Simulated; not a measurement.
**Run report: GeSe2, single-point calculation**

- system: GeSe2 (I-42d, 6 atoms in the cell)
- method: DFT, HSE06, plane waves, PAW (unnamed code)

The structure derives from a Materials Project entry. The run did not end well. The geometry comes from this level: r2SCAN (a point of a series of strains).

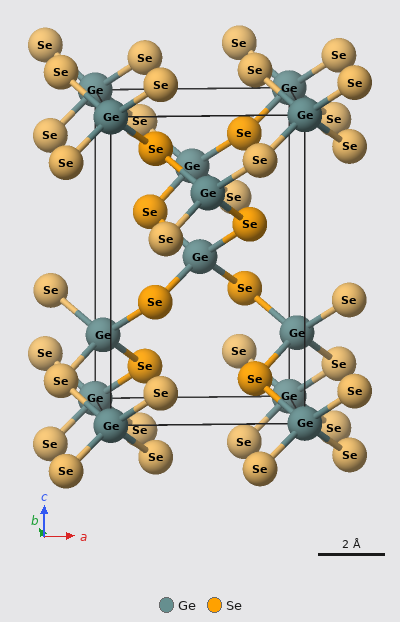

Figure 1. The input geometry (ball-and-stick view of the cell 2 times as large as that of the calculation, set on its symmetry axes, seen at an oblique angle; neighbours outside the cell are drawn fainter).

### Input file
```yaml
crystal:
  lattice:
    - [-2.9790481995, 2.9790481995, 4.7701151931]
    - [2.9790481995, -2.9790481995, 4.7701151931]
    - [2.9790481995, 2.9790481995, -4.7701151931]
  atoms:
    - { symbol: Ge, position: [0.75, 0.25, 0.5] }
    - { symbol: Ge, position: [0.0, 0.0, 0.0] }
    - { symbol: Se, position: [0.6386409863, 0.625, 0.5136409863] }
    - { symbol: Se, position: [0.375, 0.8886409863, 0.0136409863] }
    - { symbol: Se, position: [0.875, 0.3613590137, 0.9863590137] }
    - { symbol: Se, position: [0.1113590137, 0.125, 0.4863590137] }
kpoints:
  mp_grid: { grid: [4, 4, 4] }
  band_path:
    path:
      - [0.0, 0.0, 0.0]
      - [0.0, 0.0, 0.5]
      - [0.25, 0.25, 0.25]
      - [0.0, 0.5, 0.0]
      - [0.5, 0.5, -0.5]
      - [0.3475073458, 0.6524926542, -0.3475073458]
      - [-0.3475073458, 0.3475073458, 0.3475073458]
      - [-0.1950146915, 0.1950146915, 0.5]
      - [0.5, 0.5, -0.1950146915]
      - [0.463542, 0.463542, -0.463542]
    npoints: 1
hamiltonian:
  xc: hse06
scf:
  occupations: { method: fixed }
  n_extra_bands: 5
output:
  forces: true
  stress: true
  eigenvalues: true
  write_density: true
  write_potential: true
  elf: true
  volumetric_format: npy
```

Run as:
```bash
dft run input.yaml --threads 4 --pin off --max-ram 4608MiB --backend cpu --events-out ev --progress --plain --runs-dir out
```

### Log
```
Warning: output.stress: scf.convergence.dr2_threshold = 1e-7 eV (the SCF's general default) is looser than the 6e-10 eV advised for a printed stress (1e-10 eV for each atom of the cell: 6). What an SCF threshold leaves in a stress goes as its square root, and in the free energy as the threshold itself, and one threshold admits the most on a small cell: of the crystals measured, under no hybrid functional and no lock of the moments, on runs that ended without the residual-converged pass, on stresses that held no estimate of that error, the worst erred by over 100 MPa in a component at 1e-7 eV an atom and by under 5 at 1e-10. Set scf.convergence.dr2_threshold to 6e-10 eV or tighter. The threshold is an SCF's pass mark: one that does not reach it within its budget of iterations ends unconverged, or closes short of it on a stop that the run arms, and scf.convergence.dr2_threshold's page says what that costs each kind of run
Warning: output.stress: scf.exx.energy_threshold = 1e-6 eV is looser than the 6e-8 eV advised for a stress under a hybrid functional (1e-8 eV for each atom of the cell: 6). Every SCF of the exchange loop can meet its threshold on dr2 while the loop round them stops early: no threshold on dr2 bounds what that leaves in the stress. Set scf.exx.energy_threshold to 6e-8 eV or tighter. The threshold is the loop's pass mark: a loop that does not reach it within its budget of cycles ends unconverged, and scf.exx.energy_threshold's page has the law
scf.n_extra_bands = 5 over 46 filled bands (N_el = 92.0): the run solves 51 bands
Engine: dft, x86_64-unknown-linux-gnu
Pseudopotentials: kind: paw
Pseudopotential: Ge, paw, valence charge 14, recommended cutoff 420 eV (normal), Ge.paw
Pseudopotential: Se, paw, valence charge 16, recommended cutoff 420 eV (normal), Se.paw
Functional definition: HSE06
  parameter a = 0.25
  parameter omega = 0.11/bohr
  exchange = pbe_x - a*pbe_x_sr(omega) + a*exact_x_sr(omega)
  correlation = pbe_c
davidson cushion auto → on  (no smearing: the cushion is to keep the highest requested band from converging to the state above it; pin scf.eigensolver.cushion to override)
Crystal: 6 atoms, lattice volume = 169.334 Å³
Basis set: ecut = 420 eV, 3315 PW (Γ), exchange–correlation on 90×90×90 points (8 copies of the dense FFT grid, shifted against one another)
Bands: 51, of which v1, the nominal top of the filled ones, is band 46 counted from 1 (45 counted from 0)
Symmetry: 8 space group operations
Space group: I-42d (ITA 122), of the structure as read, at distance tolerance 5.5e-5 Å
k-points: 13 of 64 (time reversal used)
Non-local potential: Ge, projectors of the file, l = 0: 2, l = 1: 2, l = 2: 3, l = 3: 1
Non-local potential: Se, projectors of the file, l = 0: 2, l = 1: 2, l = 2: 3, l = 3: 1
PAW form: soft (Blöchl's): semilocal exchange-correlation on the pseudo side does not see the compensation charge
PAW frozen core: Ge, regenerated for the run's functional, and the local potential with it (the file was generated under x = pbe(κ = 0.804, μ = 0.2195149727645171), c = pbe(β = 0.06672455060314922))
PAW frozen core: Se, regenerated for the run's functional, and the local potential with it (the file was generated under x = pbe(κ = 0.804, μ = 0.2195149727645171), c = pbe(β = 0.06672455060314922))
PAW one-centre angular grid: Ge, 590 points (default); XC on 64 Gauss nodes
PAW one-centre angular grid: Se, 590 points (default); XC on 64 Gauss nodes
Initial density: superposition of atomic densities (neutral atoms: chi_scale 0, normalization atom), corrected by the library's trained network
Initial wavefunctions: pseudopotential atomic-orbital guess
Functional: x = pbe(κ = 0.804, μ = 0.2195149727645171), c = pbe(β = 0.06672455060314922), warm-up for x = pbe(κ = 0.804, μ = 0.2195149727645171) + 0.25 (exact − pbe) at short range (hse, ω = 0.20786987370883472 Å⁻¹), c = pbe(β = 0.06672455060314922); HSE06 as pw.x's `hse` composes it (authors' and Libxc's form: `xc: wpbeh`)
SCF iter   1: F=—  HF=-30467.786540 eV  |F-HF|=—  |Δ(HF+E_count)|=         —  Δρ=1.16e-3  dr2=2.22e-3  ethr=1.77e-3  ⟨swp⟩=6.1  Hψ=2590  notcnv=0
preconditioner: auto → none  [insulator: Δε(μ)=1.690 eV  Ē_g=8.747 eV  n_scr=50 (ndim 8)  ℏωp=16.1 eV  f_vac=0.151]
SCF iter   2: F=—  HF=-30467.787433 eV  |F-HF|=—  |Δ(HF+E_count)|=   8.93e-4  Δρ=5.02e-4  dr2=4.32e-4  ethr=2.41e-6  ⟨swp⟩=4.0  Hψ=2428  notcnv=0
SCF iter   3: F=-30467.787723 eV  HF=-30467.787625 eV  |F-HF|=9.83e-5  |Δ(HF+E_count)|=   1.92e-4  Δρ=2.58e-4  dr2=7.46e-5  ethr=4.70e-7  ⟨swp⟩=3.1  Hψ=1691  notcnv=0
SCF 1 stopped early in 3 iterations: F = -30467.787723 eV  dr2 = 7.46e-5
  greatest PAW one-centre occupation: 1.000 electrons in one spin orbital (limit 2), on the Se atom at site 4 (counted from 0), in its partial waves of l = 2
Initial density: handed on by an earlier stage of this run
Initial wavefunctions: those handed on with the density
Functional: x = pbe(κ = 0.804, μ = 0.2195149727645171) + 0.25 (exact − pbe) at short range (hse, ω = 0.20786987370883472 Å⁻¹), c = pbe(β = 0.06672455060314922); HSE06 as pw.x's `hse` composes it (authors' and Libxc's form: `xc: wpbeh`)
Exchange kernel: α = 0.2500, screened, ω = 0.2079 Å⁻¹, Wigner–Seitz truncation, v(0) = 1046.7402 eV·Å³, q-mesh 4×4×4, nearest image of the exchange supercell L = 23.83 Å, pair-density grid 24×24×24, without the augmentation charges, whose exchange is taken in its separable form by FFT convolution over the k-point mesh (sized by the pseudopotential files, 36×36×36 at the most), smooth part of the exact exchange by density-matrix convolution
Frozen-core exchange: fock
SCF iter   1: F=—  HF=-30475.560664 eV  |F-HF|=—  |Δ(HF+E_count)|=         —  Δρ=7.46e-3  dr2=5.06e-2  ethr=8.11e-7  ⟨swp⟩=7.3  Hψ=3347  notcnv=0
preconditioner: auto → none  [insulator: Δε(μ)=2.563 eV  Ē_g=10.115 eV  n_scr=50 (ndim 8)  ℏωp=16.1 eV  f_vac=0.150]
SCF iter   2: F=—  HF=-30475.519409 eV  |F-HF|=—  |Δ(HF+E_count)|=   4.13e-2  Δρ=2.64e-3  dr2=9.75e-3  ethr=8.11e-7  ⟨swp⟩=4.1  Hψ=2793  notcnv=0
SCF iter   3: F=—  HF=-30475.518317 eV  |F-HF|=—  |Δ(HF+E_count)|=   1.09e-3  Δρ=1.07e-3  dr2=3.42e-3  ethr=8.11e-7  ⟨swp⟩=3.7  Hψ=1888  notcnv=0
SCF iter   4: F=—  HF=-30475.543851 eV  |F-HF|=—  |Δ(HF+E_count)|=   2.55e-2  Δρ=1.01e-3  dr2=6.82e-4  ethr=8.11e-7  ⟨swp⟩=4.0  Hψ=2570  notcnv=0
iter 5 solved again at ethr=1.30e-8 eV; its pass at ethr=6.87e-7 eV (dr2=1.20e-5 eV) is discarded
SCF iter   5: F=—  HF=-30475.543513 eV  |F-HF|=—  |Δ(HF+E_count)|=   3.39e-4  Δρ=9.91e-5  dr2=6.22e-5  ethr=1.30e-8  ⟨swp⟩=3.5  Hψ=3432  notcnv=0
SCF iter   6: F=-30475.543953 eV  HF=-30475.543957 eV  |F-HF|=4.51e-6  |Δ(HF+E_count)|=   4.45e-4  Δρ=9.61e-5  dr2=9.76e-6  ethr=1.28e-8  ⟨swp⟩=4.1  Hψ=2477  notcnv=0
SCF 2 stopped early in 6 iterations: F = -30475.543953 eV  dr2 = 9.76e-6
  Residual-converged pass: ⟨swp⟩=3.0  Hψ=1751  notcnv=0  max |occ|·‖R‖ = 4.7e-6 eV (tolerance 6.7e-6 eV)  dr2=9.75e-6  dr2_onsite=2.29e-6  max |Δocc| = 0.0e0
hybrid outer 1: dexx = +3.018e-2 eV, tail = 3.28e-4 eV
Exchange kernel: α = 0.2500, screened, ω = 0.2079 Å⁻¹, Wigner–Seitz truncation, v(0) = 1046.7402 eV·Å³, q-mesh 4×4×4, nearest image of the exchange supercell L = 23.83 Å, pair-density grid 24×24×24, without the augmentation charges, whose exchange is taken in its separable form by FFT convolution over the k-point mesh (sized by the pseudopotential files, 36×36×36 at the most), smooth part of the exact exchange by density-matrix convolution
Frozen-core exchange: fock
SCF iter   1: F=—  HF=-30475.545010 eV  |F-HF|=—  |Δ(HF+E_count)|=         —  Δρ=6.23e-5  dr2=3.12e-6  ethr=1.78e-6  ⟨swp⟩=2.2  Hψ=1472  notcnv=0
preconditioner: auto → none  [insulator: Δε(μ)=2.581 eV  Ē_g=10.119 eV  n_scr=50 (ndim 8)  ℏωp=16.1 eV  f_vac=0.153]
SCF iter   2: F=—  HF=-30475.545014 eV  |F-HF|=—  |Δ(HF+E_count)|=   4.07e-6  Δρ=2.19e-5  dr2=8.51e-7  ethr=2.93e-9  ⟨swp⟩=4.0  Hψ=2726  notcnv=0
SCF iter   3: F=—  HF=-30475.545014 eV  |F-HF|=—  |Δ(HF+E_count)|=   2.66e-7  Δρ=6.89e-6  dr2=4.66e-7  ethr=4.63e-10  ⟨swp⟩=3.0  Hψ=2131  notcnv=0
SCF iter   4: F=—  HF=-30475.545017 eV  |F-HF|=—  |Δ(HF+E_count)|=   2.66e-6  Δρ=8.30e-6  dr2=1.16e-7  ethr=4.45e-11  ⟨swp⟩=5.0  Hψ=2583  notcnv=0
SCF iter   5: F=—  HF=-30475.545017 eV  |F-HF|=—  |Δ(HF+E_count)|=   3.21e-8  Δρ=1.18e-6  dr2=9.91e-9  ethr=4.45e-11  ⟨swp⟩=3.0  Hψ=1872  notcnv=0
SCF iter   6: F=—  HF=-30475.545017 eV  |F-HF|=—  |Δ(HF+E_count)|=   6.06e-8  Δρ=1.23e-6  dr2=3.17e-9  ethr=2.05e-12 (applied; sched 1.48e-12)  ⟨swp⟩=5.4  Hψ=2539  notcnv=0
SCF iter   7: F=-30475.545017 eV  HF=-30475.545017 eV  |F-HF|=2.62e-10  |Δ(HF+E_count)|=   1.45e-9  Δρ=2.28e-7  dr2=4.59e-10  ethr=1.50e-12 (applied; sched 1.48e-12)  ⟨swp⟩=3.6  Hψ=1897  notcnv=0
SCF 3 converged in 7 iterations: F = -30475.545017 eV  dr2 = 4.59e-10
  Residual-converged pass: ⟨swp⟩=2.5  Hψ=1387  notcnv=0  max |occ|·‖R‖ = 7.7e-7 eV (tolerance 7.7e-7 eV)  dr2=4.59e-10  dr2_onsite=4.60e-10  max |Δocc| = 0.0e0
  greatest PAW one-centre occupation: 1.000 electrons in one spin orbital (limit 2), on the Se atom at site 5 (counted from 0), in its partial waves of l = 2
hybrid outer 2: dexx = +3.202e-6 eV, tail = 1.15e-7 eV, Δε = 4.33e-3 eV (about 1.68e-4 eV left of the loop's levels), ΔF = 7.97e-3 eV/Å (tail 1.44e-3)
Exchange kernel: α = 0.2500, screened, ω = 0.2079 Å⁻¹, Wigner–Seitz truncation, v(0) = 1046.7402 eV·Å³, q-mesh 4×4×4, nearest image of the exchange supercell L = 23.83 Å, pair-density grid 24×24×24, without the augmentation charges, whose exchange is taken in its separable form by FFT convolution over the k-point mesh (sized by the pseudopotential files, 36×36×36 at the most), smooth part of the exact exchange by density-matrix convolution
Frozen-core exchange: fock
SCF iter   1: F=—  HF=-30475.545017 eV  |F-HF|=—  |Δ(HF+E_count)|=         —  Δρ=1.36e-6  dr2=2.45e-9  ethr=6.26e-10  ⟨swp⟩=3.8  Hψ=1523  notcnv=0
preconditioner: auto → none  [insulator: Δε(μ)=2.582 eV  Ē_g=10.119 eV  n_scr=50 (ndim 8)  ℏωp=16.1 eV  f_vac=0.153]
SCF iter   2: F=-30475.545017 eV  HF=-30475.545017 eV  |F-HF|=8.73e-11  |Δ(HF+E_count)|=  1.20e-10  Δρ=3.78e-7  dr2=2.93e-10  ethr=2.43e-12  ⟨swp⟩=4.0  Hψ=2576  notcnv=0
SCF 4 converged in 2 iterations: F = -30475.545017 eV  dr2 = 2.93e-10
  Residual-converged pass: ⟨swp⟩=2.0  Hψ=899  notcnv=0  max |occ|·‖R‖ = 1.6e-6 eV (tolerance 1.7e-6 eV)  dr2=2.92e-10  dr2_onsite=1.24e-10  max |Δocc| = 0.0e0
  greatest PAW one-centre occupation: 1.000 electrons in one spin orbital (limit 2), on the Se atom at site 3 (counted from 0), in its partial waves of l = 2
```

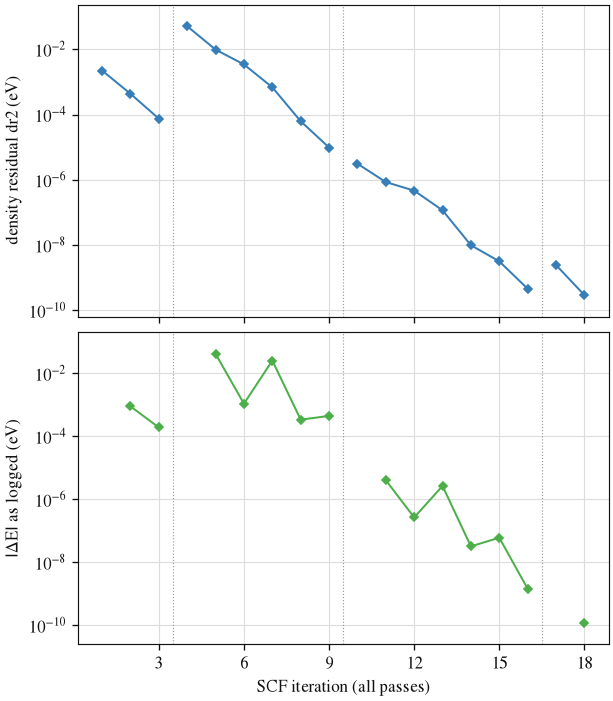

Figure 2. Convergence of the self-consistent field: density residual dr2 and size of the energy change against the SCF iteration. The run starts with a semilocal functional; after that each stretch between dotted lines is one SCF of the hybrid functional between two exact rebuilds of the exchange operator by the outer loop. Early passes are stopped at a loose threshold. The passes take 3, 6, 7 and 2 iterations.

```
hybrid outer 3: dexx = +1.242e-9 eV, tail = 8.59e-10 eV, Δε = 5.80e-5 eV (about 1.17e-5 eV left of the loop's levels), ΔF = 3.78e-4 eV/Å (tail 3.12e-4)
NSCF: frozen V_eff on 10 k-points
```

### What the run reported

```tsv
quantity	value
outcome	stopped at the time limit
space group (tolerance 0.01 Å)	I-42d (122)
hardware	4 threads of Intel Xeon @ 2.50GHz (Skylake/Cascade Lake), 189 GiB of memory available, shared host
wall time	7.7 min (CPU time 22 min)
peak memory	3 GiB
```

### What went wrong

The run was cut off by its time limit, so the output is incomplete. Warnings of the run: the exchange loop's threshold is looser than advised for the stress; the SCF threshold is looser than advised for the printed stress.
